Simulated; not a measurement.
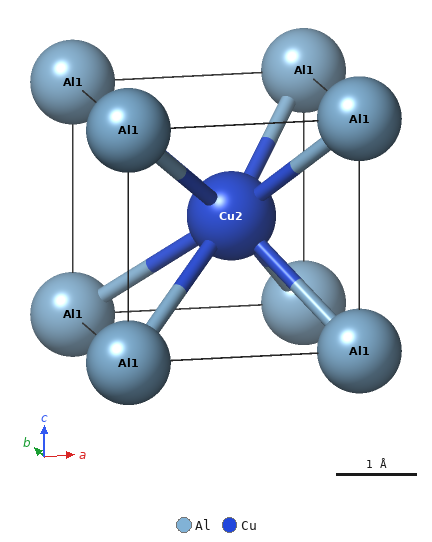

Figure 1. The input geometry of run 1 (ball-and-stick view of the cell of the calculation, seen slightly off an axis; atoms are numbered from 1 in the order of the input). An atom can appear more than once, as a periodic image.

## AlCu: one change and its effect

System: AlCu (P4mm, 2 atoms in the cell).
Method of run 1: DFT r2SCAN, scalar-relativistic, plane waves, PAW, no spin polarisation.

The structure derives from a Materials Project entry. Text and figures count atoms from 1; the logs count them from 0 in places.

The input, run 1:
```yaml
crystal:
  lattice:
    - [2.997509, 0.0, 0.0]
    - [0.0, 2.997509, 0.0]
    - [0.0, 0.0, 2.997509]
  atoms:
    - { symbol: Al, position: [0.0, 0.0, 0.0] }
    - { symbol: Cu, position: [0.5667220682, 0.5, 0.5] }
basis:
  ecutwfc: 500
kpoints:
  mp_grid: { grid: [16, 16, 16] }
hamiltonian:
  xc: r2scan
scf:
  occupations: { method: gaussian, width: 0.15 }
output:
  forces: true
  stress: true
  eigenvalues: true
```

Launched with:
```bash
dft run input.yaml --threads 1 --pin off --max-ram 2560MiB --backend cpu --events-out ev --progress --plain --runs-dir out
```

Hardware: 1 thread of Intel Xeon @ 2.70GHz, 189 GiB of memory available, shared host.

Output, shortened to warnings, some set-up lines, iterations and results (run 1):
```
Basis set: ecut = 500 eV, 691 PW (Γ), exchange–correlation on 96×96×96 points (64 copies of the dense FFT grid, shifted against one another)
Symmetry: 8 space group operations
k-points: 405 of 4096 (time reversal used)
Initial density: superposition of atomic densities (neutral atoms: chi_scale 0, normalization atom), corrected by the library's trained network
[...]
SCF iter   1: F=—  HF=-7171.904753 eV  |F-HF|=—  |Δ(HF+E_count)|=         —  Δρ=2.67e-2  dr2=1.33e-1  dr2_τ=6.33e-3  ethr=1.77e-3  ⟨swp⟩=4.1  Hψ=27119  notcnv=0
SCF iter   2: F=—  HF=-7171.909832 eV  |F-HF|=—  |Δ(HF+E_count)|=   5.08e-3  Δρ=1.63e-2  dr2=3.40e-2  dr2_τ=7.61e-4  ethr=6.07e-4  ⟨swp⟩=2.0  Hψ=13324  notcnv=0  defer=19
SCF iter   3: F=—  HF=-7171.893602 eV  |F-HF|=—  |Δ(HF+E_count)|=   1.62e-2  Δρ=2.48e-3  dr2=2.27e-3  dr2_τ=1.27e-5  ethr=1.54e-4  ⟨swp⟩=2.2  Hψ=10503  notcnv=0  defer=19
SCF iter   4: F=—  HF=-7171.892723 eV  |F-HF|=—  |Δ(HF+E_count)|=   8.80e-4  Δρ=1.07e-3  dr2=2.12e-4  dr2_τ=1.32e-6  ethr=1.03e-5  ⟨swp⟩=2.1  Hψ=9459  notcnv=0  defer=19
SCF iter   5: F=—  HF=-7171.892753 eV  |F-HF|=—  |Δ(HF+E_count)|=   3.05e-5  Δρ=1.72e-4  dr2=9.04e-6  dr2_τ=2.07e-7  ethr=9.62e-7  ⟨swp⟩=2.2  Hψ=8749  notcnv=0  defer=19
SCF iter   6: F=—  HF=-7171.892748 eV  |F-HF|=—  |Δ(HF+E_count)|=   5.44e-6  Δρ=1.04e-4  dr2=3.30e-6  dr2_τ=3.18e-8  ethr=4.11e-8  ⟨swp⟩=2.6  Hψ=9053  notcnv=0  defer=19
SCF iter   7: F=—  HF=-7171.892747 eV  |F-HF|=—  |Δ(HF+E_count)|=   4.48e-7  Δρ=3.17e-5  dr2=2.05e-7  dr2_τ=6.56e-10  ethr=1.50e-8  ⟨swp⟩=2.0  Hψ=7743  notcnv=0  defer=19
SCF iter   8: F=-7171.892747 eV  HF=-7171.892747 eV  |F-HF|=6.97e-9  |Δ(HF+E_count)|=   9.28e-9  Δρ=7.52e-6  dr2=9.72e-9  dr2_τ=5.31e-11  ethr=4.55e-10  ⟨swp⟩=4.2  Hψ=19803  …
SCF 1 converged in 8 iterations: F = -7171.892747 eV  dr2 = 9.72e-9
SCF converged after 8 iterations
Free energy (F): -7171.892747 eV
Harris-Foulkes:  -7171.892747 eV  (|F-HF|=6.97e-9)
Internal energy: -7171.886374 eV  (E = F + TS)
E sigma→0 (E₀):  -7171.889561 eV
Entropy (-TS):   -0.006373 eV (-3.187 meV/atom)
Fermi energy:    13.043445 eV
--- Per-component energies (eV) ---
  E_band       = -459.355849
  E_kinetic    = 323.601410
  E_local      = -5228.440036  (includes V_loc(G=0)·N_el)
  E_nonlocal   = 401.562401
  E_hartree    = 2340.532754
  E_xc         = -121.342838
  E_vxc        = -157.638015  (∫ρ·V_xc dr)
  E_paw        = -2148.819996  (= ΣΔE_a)
  E_vpaw       = -490.160441  (= ΣTr[D̂ρ^β])
  E_aug_tail   = 0.000149  (compensation charges beyond the density's cutoff)
  E_vtau       = 10.662717  (kinetic-family band-sum trace: ∫τ·v_τ [+ j·A + Jᵃ·Aᵃ] dr)
  E_ewald      = -2738.619002
  E_core_change = -0.361216  (= ΣΔE_core)
  E_smearing   = -0.006373  (= −TS)
  E_closure    = -0.000000  (closes the sum)
  Σ components = -7171.892747   (vs F -7171.892747, Δ=0.00e0)
--- Forces (eV/Å), atoms counted from 1 ---
  atom   1  Al     0.79727943     0.00000000     0.00000000
  atom   2  Cu    -0.79730082    -0.00000000     0.00000000
  max |Σ_I F_I| component: 2.14e-5 eV/Å
--- Stress (GPa, compression-positive) ---
       -3.972449      -0.000000       0.000000
       -0.000000      -2.633731       0.000000
        0.000000       0.000000      -2.633731
  P = ⅓ Tr σ = -3.0800 GPa (-30.800 kbar)
```

For run 2 the input was changed thus:
```diff
-    - { symbol: Cu, position: [0.5667220682, 0.5, 0.5] }
+    - { symbol: Cu, position: [0.4833194829, 0.5, 0.5] }
```

Predict how the results change.

With the same functional and potentials, run 2 lies 37.4 meV per atom lower. The pressure goes from −3.08 to −4.79 GPa. The largest force goes from 0.797 to 0.199 eV/Å. The number of SCF iterations is the same.

Output, shortened to warnings, some set-up lines, iterations and results (run 2):
```
Basis set: ecut = 500 eV, 691 PW (Γ), exchange–correlation on 96×96×96 points (64 copies of the dense FFT grid, shifted against one another)
Symmetry: 8 space group operations
k-points: 405 of 4096 (time reversal used)
Initial density: superposition of atomic densities (neutral atoms: chi_scale 0, normalization atom), corrected by the library's trained network
[...]
SCF iter   1: F=—  HF=-7171.979931 eV  |F-HF|=—  |Δ(HF+E_count)|=         —  Δρ=2.67e-2  dr2=1.34e-1  dr2_τ=5.93e-3  ethr=1.77e-3  ⟨swp⟩=4.1  Hψ=27135  notcnv=0
SCF iter   2: F=—  HF=-7171.984799 eV  |F-HF|=—  |Δ(HF+E_count)|=   4.87e-3  Δρ=1.65e-2  dr2=3.48e-2  dr2_τ=7.60e-4  ethr=6.10e-4  ⟨swp⟩=2.0  Hψ=13333  notcnv=0  defer=19
SCF iter   3: F=—  HF=-7171.968405 eV  |F-HF|=—  |Δ(HF+E_count)|=   1.64e-2  Δρ=2.45e-3  dr2=2.25e-3  dr2_τ=1.21e-5  ethr=1.58e-4  ⟨swp⟩=2.2  Hψ=10463  notcnv=0  defer=19
SCF iter   4: F=—  HF=-7171.967515 eV  |F-HF|=—  |Δ(HF+E_count)|=   8.91e-4  Δρ=1.08e-3  dr2=2.16e-4  dr2_τ=1.28e-6  ethr=1.02e-5  ⟨swp⟩=2.1  Hψ=9506  notcnv=0  defer=19
SCF iter   5: F=—  HF=-7171.967542 eV  |F-HF|=—  |Δ(HF+E_count)|=   2.76e-5  Δρ=1.64e-4  dr2=8.13e-6  dr2_τ=1.75e-7  ethr=9.80e-7  ⟨swp⟩=2.2  Hψ=8579  notcnv=0  defer=19
SCF iter   6: F=—  HF=-7171.967538 eV  |F-HF|=—  |Δ(HF+E_count)|=   4.25e-6  Δρ=8.47e-5  dr2=2.21e-6  dr2_τ=1.97e-8  ethr=3.69e-8  ⟨swp⟩=2.1  Hψ=8836  notcnv=0  defer=19
SCF iter   7: F=—  HF=-7171.967538 eV  |F-HF|=—  |Δ(HF+E_count)|=   2.32e-7  Δρ=2.52e-5  dr2=1.43e-7  dr2_τ=6.97e-10  ethr=1.00e-8  ⟨swp⟩=1.5  Hψ=6809  notcnv=0  defer=19
SCF iter   8: F=-7171.967538 eV  HF=-7171.967538 eV  |F-HF|=3.43e-9  |Δ(HF+E_count)|=   1.83e-8  Δρ=4.96e-6  dr2=4.58e-9  dr2_τ=3.92e-11  ethr=4.55e-10  ⟨swp⟩=4.2  Hψ=19575  …
SCF 1 converged in 8 iterations: F = -7171.967538 eV  dr2 = 4.58e-9
SCF converged after 8 iterations
Free energy (F): -7171.967538 eV
Harris-Foulkes:  -7171.967538 eV  (|F-HF|=3.43e-9)
Internal energy: -7171.961245 eV  (E = F + TS)
E sigma→0 (E₀):  -7171.964391 eV
Entropy (-TS):   -0.006293 eV (-3.147 meV/atom)
Fermi energy:    13.063116 eV
--- Per-component energies (eV) ---
  E_band       = -458.585423
  E_kinetic    = 323.338425
  E_local      = -5224.399810  (includes V_loc(G=0)·N_el)
  E_nonlocal   = 401.501223
  E_hartree    = 2339.011125
  E_xc         = -121.252429
  E_vxc        = -157.485842  (∫ρ·V_xc dr)
  E_paw        = -2148.819678  (= ΣΔE_a)
  E_vpaw       = -490.191375  (= ΣTr[D̂ρ^β])
  E_aug_tail   = 0.000150  (compensation charges beyond the density's cutoff)
  E_vtau       = 10.636006  (kinetic-family band-sum trace: ∫τ·v_τ [+ j·A + Jᵃ·Aᵃ] dr)
  E_ewald      = -2740.979035
  E_core_change = -0.361216  (= ΣΔE_core)
  E_smearing   = -0.006293  (= −TS)
  E_closure    = -0.000000  (closes the sum)
  Σ components = -7171.967538   (vs F -7171.967538, Δ=0.00e0)
--- Forces (eV/Å), atoms counted from 1 ---
  atom   1  Al    -0.19946545    -0.00000000     0.00000000
  atom   2  Cu     0.19948672     0.00000000     0.00000000
  max |Σ_I F_I| component: 2.13e-5 eV/Å
--- Stress (GPa, compression-positive) ---
       -4.843940      -0.000000       0.000000
       -0.000000      -4.761052       0.000000
        0.000000       0.000000      -4.761052
  P = ⅓ Tr σ = -4.7887 GPa (-47.887 kbar)
```

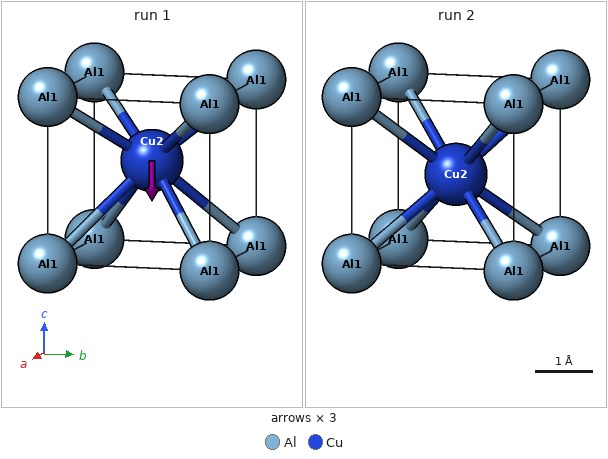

Figure 2. The two input geometries at one scale (ball-and-stick view of the cell of the calculation, set on other vectors, seen slightly off an axis). The pink arrows on the first give the shifts of the atoms relative to the cell, magnified 3 times. The largest move is that of Cu2, 0.25 Å. Al stays in place. The cell stays as it was. Among the contacts that change: Al1–Cu2 2.716 → 2.567 Å.

The two runs side by side:

| quantity | run 1 | run 2 |
| --- | --- | --- |
| outcome | converged | converged |
| free energy per atom (eV) | −3585.9464 | −3585.9838 |
| energy per atom, smearing taken to zero (eV) | −3585.9448 | −3585.9822 |
| gap on the mesh (eV) | 0.00 | 0.00 |
| pressure (GPa) | −3.08 | −4.79 |
| largest force (eV/Å) | 0.797 | 0.199 |
| SCF iterations | 8 | 8 |
| irreducible k-points | 405 | 405 |
| plane waves at Γ | 691 | 691 |
| wall time (shared host) | 24 s | 23 s |
